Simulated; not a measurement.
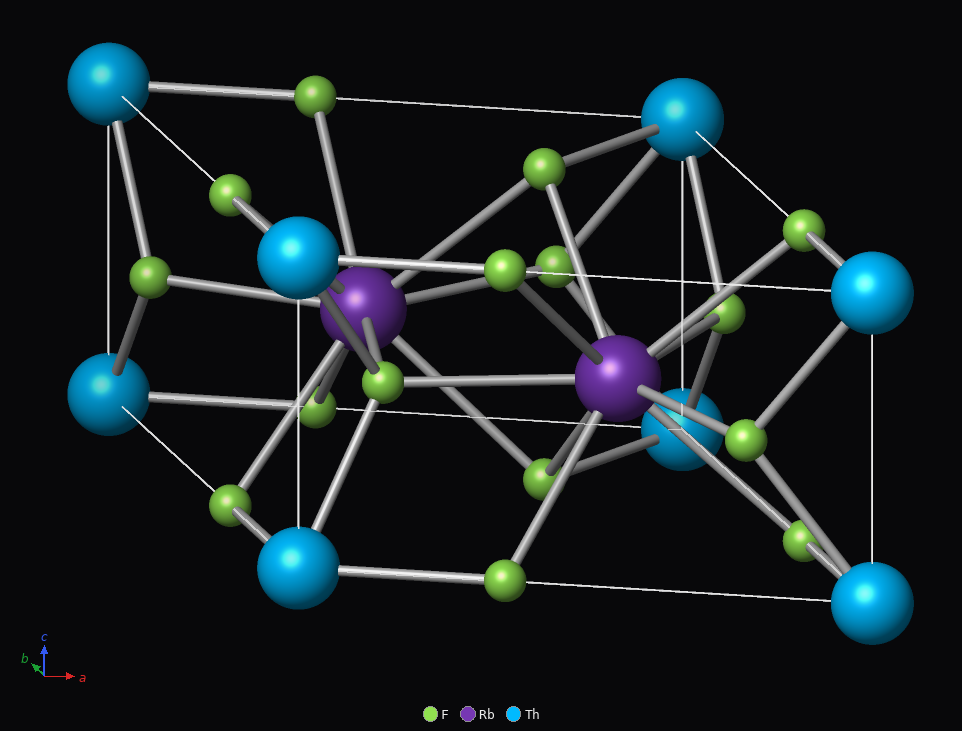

Drawn in the ball-and-stick manner and seen slightly off an axis. Thin lines show the conventional unit cell, with boundary atoms drawn in all their periodic places. Cell: a = 6.89 Å, b = 6.89 Å, c = 3.85 Å, α = 90.00°, β = 90.00°, γ = 120.00°.

Provenance: a structure as deposited in the Crystallography Open Database, scaled to 101.7 % of the listed volume; not relaxed. It was run through an electronic-structure code as a DFT input.

> What can be read from this drawing?

The stoichiometry is Rb₂ThF₆. Its lattice is primitive hexagonal, its space group P-62m (No. 189). It has 9 atoms to the cell (2 Rb, 1 Th, 6 F). Rb bonds to nine F at about 2.8 to 2.9 Å. About every Th there are nine F at about 2.5 Å. F takes two kinds of site: 3g with two Rb and two Th in a distorted tetrahedral arrangement (about 2.8 Å to Rb, 2.5 Å to Th); 3f with four Rb and one Th (about 2.9 Å to Rb, 2.5 Å to Th). With all bonds counted the structure is a three-dimensional framework. Leaving out the bonds to Rb, what remains is ThF6 chains along [001].

All computed values are from DFT, PAW plane waves, PBE0. Settings: a 420 eV plane-wave basis, k-points about 0.41 Å⁻¹ apart, Fermi-Dirac smearing of 0.1 eV, no spin polarisation.

> Predict the gap.

An insulator at this level, with a gap of 8.85 eV on the k-mesh.

> What are the atomic charges by Bader's partition?

Rb +0.91 e; Th +3.11 e; F -0.82 e.

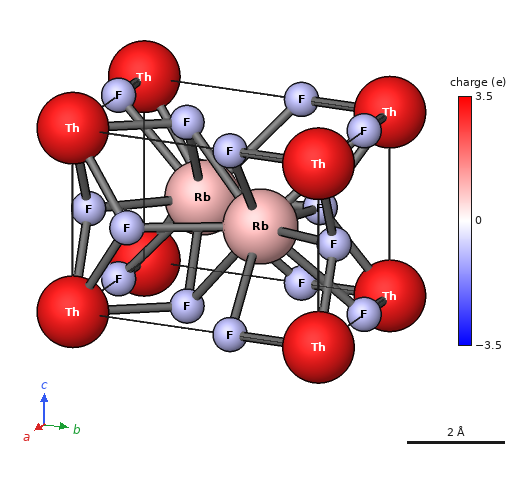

The atoms coloured by those charges. The run's cell of 9 atoms is drawn, so axes and origin can differ from the first picture.

> Is this the optimised geometry for these settings?

No. The largest force is 1.47 eV/Å, on F. The pressure is -4.6 GPa, so the cell would contract.

Timing: the run behind this (9 atoms in its input) took 12 min on 2 threads of Arm Neoverse V1, with a peak memory of 3.3 GiB. Command: `dft run input.yaml --threads 2 --pin off --max-ram 5120MiB --backend cpu --events-out ev --progress --plain --runs-dir out`. The host was shared, and the program was a development build.
